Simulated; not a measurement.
System: Hf, space group Im-3m (No. 229).

Starting cell:
```
CELL_PARAMETERS angstrom
-1.80500 1.80500 1.80500
1.80500 -1.80500 1.80500
1.80500 1.80500 -1.80500
ATOMIC_POSITIONS crystal
Hf 0.00000 0.00000 0.00000
```

Calculation: volume and cell lengths of one structure relaxed by several density functionals; plane waves with PAW datasets, Γ-centred k mesh. All runs: no spin polarisation.

| setting | value |
| --- | --- |
| occupations | Gaussian |
| smearing width | 0.1 eV |

The space group named is that of the starting cell.

What does the calculation give for the volume by functional? The cases: PBE; PBEsol; PBE+D3(BJ).

PBEsol gives 21.26 Å³/atom, PBE+D3(BJ) 21.52 Å³/atom and PBE 22.27 Å³/atom.

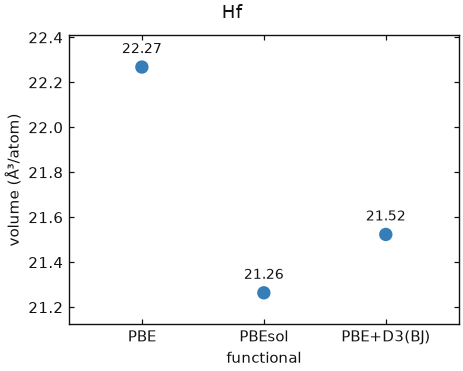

Time and hardware: 3 of the runs behind this needed 19 to 21 s of wall time each, on one thread of Arm Neoverse V1. The hosts were shared, and the program was a development build.
